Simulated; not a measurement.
**MnO: a changed input and its effect**

System: MnO (Fm-3m, 2 atoms in the cell).
Method of the first run: DFT PBE+U, scalar-relativistic, plane waves, PAW, Ueff = 3.9 eV on Mn d, spin-polarised.

The structure derives from an entry of the Crystallography Open Database. Text and figures count atoms from 1; the logs count them from 0 in places.

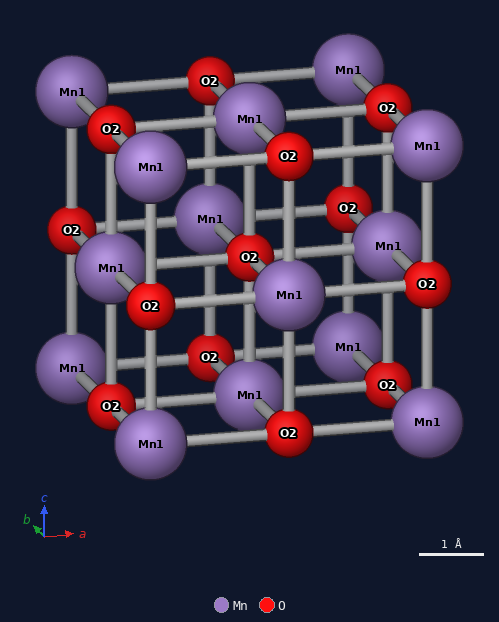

The structure as given in the input (ball-and-stick view of the cell 4 times as large as that of the calculation, set on its symmetry axes, seen slightly off an axis; atoms are numbered from 1 in the order of the input). Near neighbours in the crystal (not all of them lie inside the picture): Mn has 6 O at 2.27 Å; O has 6 Mn at 2.27 Å.

### Input file, the first run
```yaml
crystal:
  lattice:
    - [0.0, 2.2680518477, 2.2680518477]
    - [2.2680518477, 0.0, 2.2680518477]
    - [2.2680518477, 2.2680518477, 0.0]
  atoms:
    - { symbol: Mn, position: [0.0, 0.0, 0.0], spin: 4.7 }
    - { symbol: O, position: [0.5, 0.5, 0.5] }
basis:
  ecutwfc: 420
  ecutrho_ratio: 4
kpoints:
  mp_grid: { grid: [12, 12, 12] }
hamiltonian:
  xc: pbe
  hubbard:
    sites:
      - { species: Mn, l: d, u_eff: 3.9, starting_ns: start.occupation_matrices }
    ns_hold: { iters: 6 }
scf:
  occupations: { method: gaussian, width: 0.05 }
  lower_state_search: "off"
output:
  forces: true
  stress: true
  eigenvalues: true
  populations: true
  hubbard: { sites: [{ species: Mn, l: d }] }
magnetization:
  spin_polarized: true
```

Launched with:
```bash
dft run input.yaml --threads 4 --pin off --max-ram 10240MiB --backend cpu --events-out ev --progress --plain --runs-dir out
```

Hardware: 4 threads of AMD EPYC (Zen 3), 176 GiB of memory available, shared host.

### Output, shortened to warnings, some set-up lines, iterations and results (the first run)
```
Basis set: ecut = 420 eV, 459 PW (Γ), exchange–correlation on 48×48×48 points (8 copies of the dense FFT grid, shifted against one another)
Symmetry: 48 space group operations
k-points: 72 of 1728
Initial density: superposition of atomic densities (chi_scale 0.1, normalization cell, long waves kept (reshape's long-wave potential 0.00 eV rms))
[...]
SCF iter   1: F=—  HF=-4466.460121 eV  |F-HF|=—  |Δ(HF+E_count)|=         —  Δρ=9.57e-2 (↑9.57e-2 ↓8.93e-2)  dr2=5.92e0  dr2_m=1.78e-1  M=4.993 μB ∫|m|=4.993 μB  β_m=1.00  …
SCF iter   2: F=—  HF=-4465.495840 eV  |F-HF|=—  |Δ(HF+E_count)|=   9.64e-1  Δρ=3.24e-2 (↑2.53e-2 ↓3.24e-2)  dr2=5.65e-1  dr2_m=5.04e-2  M=5.000 μB ∫|m|=5.000 μB  β_m=1.00  …
SCF iter   3: F=—  HF=-4465.458747 eV  |F-HF|=—  |Δ(HF+E_count)|=   3.71e-2  Δρ=1.15e-2 (↑1.15e-2 ↓1.03e-2)  dr2=7.42e-2  dr2_m=8.75e-4  M=5.000 μB ∫|m|=5.000 μB  β_m=1.00  …
SCF iter   4: F=—  HF=-4465.518054 eV  |F-HF|=—  |Δ(HF+E_count)|=   5.93e-2  Δρ=6.94e-3 (↑6.94e-3 ↓5.76e-3)  dr2=1.43e-2  dr2_m=3.96e-4  M=5.000 μB ∫|m|=5.000 μB  β_m=0.30  …
SCF iter   5: F=—  HF=-4465.542293 eV  |F-HF|=—  |Δ(HF+E_count)|=   2.42e-2  Δρ=4.40e-3 (↑4.40e-3 ↓3.51e-3)  dr2=6.04e-3  dr2_m=2.55e-4  M=5.000 μB ∫|m|=5.000 μB  β_m=0.62  …
SCF iter   6: F=—  HF=-4465.571682 eV  |F-HF|=—  |Δ(HF+E_count)|=   2.94e-2  Δρ=4.83e-3 (↑4.62e-3 ↓4.83e-3)  dr2=1.73e-2  dr2_m=1.14e-5  M=5.000 μB ∫|m|=5.000 μB  β_m=0.46  …
SCF iter   7: F=—  HF=-4465.567506 eV  |F-HF|=—  |Δ(HF+E_count)|=   4.18e-3  Δρ=4.33e-4 (↑4.33e-4 ↓2.71e-4)  dr2=4.31e-5  dr2_m=1.67e-5  M=5.000 μB ∫|m|=5.000 μB  β_m=0.46  …
SCF iter   8: F=—  HF=-4465.567628 eV  |F-HF|=—  |Δ(HF+E_count)|=         —  Δρ=2.20e-4 (↑2.20e-4 ↓1.83e-4)  dr2=1.07e-5  dr2_m=6.02e-6  M=5.000 μB ∫|m|=5.000 μB  β_m=0.46  …
SCF iter   9: F=—  HF=-4465.567673 eV  |F-HF|=—  |Δ(HF+E_count)|=   4.53e-5  Δρ=1.53e-4 (↑1.53e-4 ↓8.09e-5)  dr2=2.04e-6  dr2_m=2.32e-6  M=5.000 μB ∫|m|=5.000 μB  β_m=0.69  …
SCF iter  10: F=—  HF=-4465.567701 eV  |F-HF|=—  |Δ(HF+E_count)|=   2.75e-5  Δρ=2.24e-4 (↑1.40e-4 ↓2.24e-4)  dr2=2.64e-5  dr2_m=5.96e-7  M=5.000 μB ∫|m|=5.000 μB  β_m=0.51  …
SCF iter  11: F=—  HF=-4465.567695 eV  |F-HF|=—  |Δ(HF+E_count)|=   6.10e-6  Δρ=3.88e-5 (↑3.88e-5 ↓3.22e-5)  dr2=1.02e-8  dr2_m=2.67e-7  M=5.000 μB ∫|m|=5.000 μB  β_m=0.76  …
SCF iter  12: F=-4465.567695 eV  HF=-4465.567695 eV  |F-HF|=1.91e-8  |Δ(HF+E_count)|=   1.40e-7  Δρ=1.06e-5 (↑1.06e-5 ↓2.44e-6)  dr2=1.93e-8  dr2_m=4.80e-9  M=5.000 μB …
SCF 1 converged in 12 iterations: F = -4465.567695 eV  dr2 = 1.93e-8
SCF converged after 12 iterations
Magnetization: 5.0000 μB (13.0000 up, 8.0000 down)
Absolute magnetization: 5.0000 μB (∫|ρ↑−ρ↓|, with the PAW one-centre terms)
Spin contamination: 0.0057 ħ² per cell (⟨S²⟩ above its minimum at these occupations)
Per-site moments (μB) at R_I (Å): [(4.324534864515306, 0.93557138717625), (0.16018914389207722, 0.93557138717625)]
Free energy (F): -4465.567695 eV
Harris-Foulkes:  -4465.567695 eV  (|F-HF|=1.91e-8)
Internal energy: -4465.567652 eV  (E = F + TS)
E sigma→0 (E₀):  -4465.567673 eV
Entropy (-TS):   -0.000043 eV (-0.021 meV/atom)
Fermi energy:    11.647062 eV
--- Per-component energies (eV) ---
  E_band       = -276.733908
  E_kinetic    = 471.792361
  E_local      = -2299.310018  (includes V_loc(G=0)·N_el)
  E_nonlocal   = 303.297843
  E_hartree    = 919.037831
  E_xc         = -184.016740
  E_vxc        = -235.006017  (∫ρ·V_xc dr)
  E_hubbard    = 0.480585  (on-site DFT+U / exact-exchange correction)
  E_vhub       = -9.249249  (the Hubbard potential's part of the band-sum identity)
  E_paw        = -1466.161775  (= ΣΔE_a)
  E_vpaw       = -346.345225  (= ΣTr[D̂ρ^β])
  E_aug_tail   = 0.002406  (compensation charges beyond the density's cutoff)
  E_ewald      = -2210.690146
  E_smearing   = -0.000043  (= −TS)
  E_closure    = 0.000000  (closes the sum)
  Σ components = -4465.567695   (vs F -4465.567695, Δ=0.00e0)
--- Specified on-site occupations, and those of the state reported ---
  electrons in the specified blocks: 5.2541 specified, 5.2361 found
  site 0 (l=d) ↓: largest change of an orbital's occupation 0.0060; electrons 0.2688 specified, 0.2494 found; spectral distance 0.0095
  site 0 (l=d) ↑: largest change of an orbital's occupation 0.0003; electrons 4.9854 specified, 4.9867 found; spectral distance 0.0006
--- Forces (eV/Å), atoms counted from 1 ---
  atom   1  Mn    -0.00000000    -0.00000000     0.00000000
  atom   2  O      0.00000000    -0.00000000    -0.00000000
  max |Σ_I F_I| component: 1.26e-29 eV/Å
--- Stress (GPa, compression-positive) ---
       -0.295367      -0.000000       0.000000
       -0.000000      -0.295367       0.000000
        0.000000      -0.000000      -0.295367
  P = ⅓ Tr σ = -0.2954 GPa (-2.954 kbar)
Occupation matrices written to [file]
--- Löwdin populations: 2 sites ---
  site symbol       q [e]    m [muB]
     0     Mn     13.7425     4.7768
     1      O      7.1266     0.2009
  spilling = 0.006233 (of n_electrons = 21.000000)
--- Occupation matrices: 1 shell (run DFT+U table (all-electron-ortho-atomic); ε = 3.18e-4) ---
  Mn0 d_3D: site group Oh (m-3m)
  Mn0 d_3D up     Tr n = 4.9867  λ = 0.995 0.995 0.999 0.999 0.999  [2× z2 0.50 (Eg 1.00) Eg(1.00) | 3× xz 0.33 (T2g 1.00) T2g(1.00)]
[...]
```

The input of the second run differs as follows (lines with − go, lines with + come):
```diff
-    - [0.0, 2.2680518477, 2.2680518477]
-    - [2.2680518477, 0.0, 2.2680518477]
-    - [2.2680518477, 2.2680518477, 0.0]
+    - [0.0, 2.2664522272, 2.2664522272]
+    - [2.2664522272, 0.0, 2.2664522272]
+    - [2.2664522272, 2.2664522272, 0.0]
-    - { symbol: Mn, position: [0.0, 0.0, 0.0], spin: 4.7 }
+    - { symbol: Mn, position: [0.0, 0.0, 0.0], spin: 4.76 }
```

Predict how the results change.

With the same functional and potentials, the second run lies 0.02 meV per atom lower. The pressure goes from −0.30 to 0.00 GPa. The volume per atom goes from 11.67 to 11.64 Å³. The number of SCF iterations is the same.

### Output, shortened to warnings, some set-up lines, iterations and results (the second run)
```
Basis set: ecut = 420 eV, 459 PW (Γ), exchange–correlation on 48×48×48 points (8 copies of the dense FFT grid, shifted against one another)
Symmetry: 48 space group operations
k-points: 72 of 1728
Initial density: superposition of atomic densities (chi_scale 0.1, normalization cell, long waves kept (reshape's long-wave potential 0.00 eV rms))
[...]
SCF iter   1: F=—  HF=-4466.448398 eV  |F-HF|=—  |Δ(HF+E_count)|=         —  Δρ=9.17e-2 (↑9.17e-2 ↓9.10e-2)  dr2=5.82e0  dr2_m=1.50e-1  M=4.996 μB ∫|m|=4.996 μB  β_m=1.00  …
SCF iter   2: F=—  HF=-4465.706998 eV  |F-HF|=—  |Δ(HF+E_count)|=   7.41e-1  Δρ=5.28e-2 (↑5.28e-2 ↓2.06e-2)  dr2=1.03e0  dr2_m=7.79e-2  M=5.000 μB ∫|m|=5.000 μB  β_m=1.00  …
SCF iter   3: F=—  HF=-4465.492668 eV  |F-HF|=—  |Δ(HF+E_count)|=   2.14e-1  Δρ=1.56e-2 (↑1.56e-2 ↓1.01e-2)  dr2=1.22e-1  dr2_m=6.03e-3  M=5.000 μB ∫|m|=5.000 μB  β_m=1.00  …
SCF iter   4: F=—  HF=-4465.522009 eV  |F-HF|=—  |Δ(HF+E_count)|=   2.93e-2  Δρ=8.87e-3 (↑8.87e-3 ↓4.56e-3)  dr2=1.25e-2  dr2_m=2.37e-3  M=5.000 μB ∫|m|=5.000 μB  β_m=1.00  …
SCF iter   5: F=—  HF=-4465.552641 eV  |F-HF|=—  |Δ(HF+E_count)|=   3.06e-2  Δρ=1.70e-3 (↑7.16e-4 ↓1.70e-3)  dr2=5.86e-4  dr2_m=2.26e-4  M=5.000 μB ∫|m|=5.000 μB  β_m=0.30  …
SCF iter   6: F=—  HF=-4465.560191 eV  |F-HF|=—  |Δ(HF+E_count)|=   7.55e-3  Δρ=9.40e-4 (↑9.40e-4 ↓8.31e-4)  dr2=1.68e-4  dr2_m=1.03e-4  M=5.000 μB ∫|m|=5.000 μB  β_m=0.64  …
SCF iter   7: F=—  HF=-4465.568317 eV  |F-HF|=—  |Δ(HF+E_count)|=   8.13e-3  Δρ=1.88e-3 (↑1.63e-3 ↓1.88e-3)  dr2=2.40e-3  dr2_m=1.11e-5  M=5.000 μB ∫|m|=5.000 μB  β_m=0.64  …
SCF iter   8: F=—  HF=-4465.567742 eV  |F-HF|=—  |Δ(HF+E_count)|=         —  Δρ=1.72e-4 (↑1.72e-4 ↓1.51e-4)  dr2=1.82e-5  dr2_m=6.41e-7  M=5.000 μB ∫|m|=5.000 μB  β_m=0.64  …
SCF iter   9: F=—  HF=-4465.567738 eV  |F-HF|=—  |Δ(HF+E_count)|=   3.27e-6  Δρ=2.48e-4 (↑2.48e-4 ↓1.96e-4)  dr2=3.10e-5  dr2_m=1.91e-6  M=5.000 μB ∫|m|=5.000 μB  β_m=0.48  …
SCF iter  10: F=—  HF=-4465.567730 eV  |F-HF|=—  |Δ(HF+E_count)|=   8.40e-6  Δρ=5.82e-5 (↑5.82e-5 ↓3.25e-5)  dr2=1.82e-7  dr2_m=4.19e-7  M=5.000 μB ∫|m|=5.000 μB  β_m=0.59  …
SCF iter  11: F=-4465.567730 eV  HF=-4465.567730 eV  |F-HF|=3.12e-8  |Δ(HF+E_count)|=   2.32e-7  Δρ=2.77e-5 (↑1.56e-5 ↓2.77e-5)  dr2=9.52e-8  dr2_m=7.99e-8  M=5.000 μB …
SCF iter  12: F=-4465.567730 eV  HF=-4465.567730 eV  |F-HF|=1.43e-9  |Δ(HF+E_count)|=   3.75e-8  Δρ=3.32e-6 (↑3.18e-6 ↓3.32e-6)  dr2=1.26e-10  dr2_m=2.18e-9  M=5.000 μB …
SCF 1 converged in 12 iterations: F = -4465.567730 eV  dr2 = 1.26e-10
SCF converged after 12 iterations
Magnetization: 5.0000 μB (13.0000 up, 8.0000 down)
Absolute magnetization: 5.0000 μB (∫|ρ↑−ρ↓|, with the PAW one-centre terms)
Spin contamination: 0.0056 ħ² per cell (⟨S²⟩ above its minimum at these occupations)
Per-site moments (μB) at R_I (Å): [(4.322891088203738, 0.93491154372), (0.16093808206393545, 0.93491154372)]
Free energy (F): -4465.567730 eV
Harris-Foulkes:  -4465.567730 eV  (|F-HF|=1.43e-9)
Internal energy: -4465.567688 eV  (E = F + TS)
E sigma→0 (E₀):  -4465.567709 eV
Entropy (-TS):   -0.000043 eV (-0.021 meV/atom)
Fermi energy:    11.687864 eV
--- Per-component energies (eV) ---
  E_band       = -276.039628
  E_kinetic    = 471.862980
  E_local      = -2296.955908  (includes V_loc(G=0)·N_el)
  E_nonlocal   = 303.312674
  E_hartree    = 918.187401
  E_xc         = -184.039283
  E_vxc        = -235.037147  (∫ρ·V_xc dr)
  E_hubbard    = 0.481798  (on-site DFT+U / exact-exchange correction)
  E_vhub       = -9.248020  (the Hubbard potential's part of the band-sum identity)
  E_paw        = -1466.169343  (= ΣΔE_a)
  E_vpaw       = -346.351364  (= ΣTr[D̂ρ^β])
  E_aug_tail   = 0.002403  (compensation charges beyond the density's cutoff)
  E_ewald      = -2212.250410
  E_smearing   = -0.000043  (= −TS)
  E_closure    = 0.000000  (closes the sum)
  Σ components = -4465.567730   (vs F -4465.567730, Δ=0.00e0)
--- Specified on-site occupations, and those of the state reported ---
  electrons in the specified blocks: 5.2361 specified, 5.2367 found
  site 0 (l=d) ↓: largest change of an orbital's occupation 0.0002; electrons 0.2494 specified, 0.2500 found; spectral distance 0.0003
  site 0 (l=d) ↑: largest change of an orbital's occupation 0.0000; electrons 4.9867 specified, 4.9867 found; spectral distance 0.0000
--- Forces (eV/Å), atoms counted from 1 ---
  atom   1  Mn    -0.00000000     0.00000000    -0.00000000
  atom   2  O      0.00000000    -0.00000000    -0.00000000
  max |Σ_I F_I| component: 2.43e-29 eV/Å
--- Stress (GPa, compression-positive) ---
        0.002335      -0.000000       0.000000
        0.000000       0.002335       0.000000
        0.000000      -0.000000       0.002335
  P = ⅓ Tr σ = 0.0023 GPa (0.023 kbar)
Occupation matrices written to [file]
--- Löwdin populations: 2 sites ---
  site symbol       q [e]    m [muB]
     0     Mn     13.7429     4.7759
     1      O      7.1264     0.2019
  spilling = 0.006224 (of n_electrons = 21.000000)
--- Occupation matrices: 1 shell (run DFT+U table (all-electron-ortho-atomic); ε = 1.34e-3) ---
  Mn0 d_3D: site group Oh (m-3m)
  Mn0 d_3D up     Tr n = 4.9867  λ = 0.995 0.995 0.999 0.999 0.999  [2× z2 0.50 (Eg 1.00) Eg(1.00) | 3× xz 0.33 (T2g 1.00) T2g(1.00)]
[...]
```

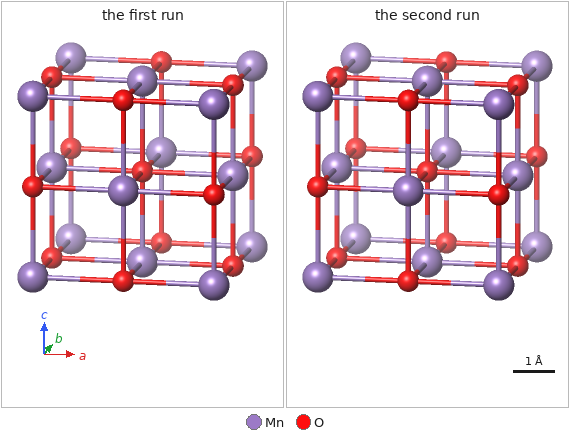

The two input geometries at one scale (ball-and-stick view of the cell 4 times as large as that of the calculation, set on its symmetry axes, seen slightly off an axis). No atom moves by more than 0.005 Å relative to the cell. Cell: a = b = c 4.536 → 4.533 Å (−0.1 %). Volume −0.2 %.

### The two runs side by side

| quantity | the first run | the second run |
| --- | --- | --- |
| outcome | converged | converged |
| free energy per atom (eV) | −2232.7838 | −2232.7839 |
| net moment of the cell (μB) | 5.00 | 5.00 |
| absolute moment of the cell (μB) | 5.00 | 5.00 |
| pressure (GPa) | −0.30 | 0.00 |
| volume per atom (Å³) | 11.67 | 11.64 |
| largest force (eV/Å) | 0.000 | 0.000 |
| SCF iterations | 12 | 12 |
| irreducible k-points | 72 | 72 |
| plane waves at Γ | 459 | 459 |
| wall time (shared host) | 3.2 s | 3.2 s |

For both runs: Warnings: no lower state was ruled out.
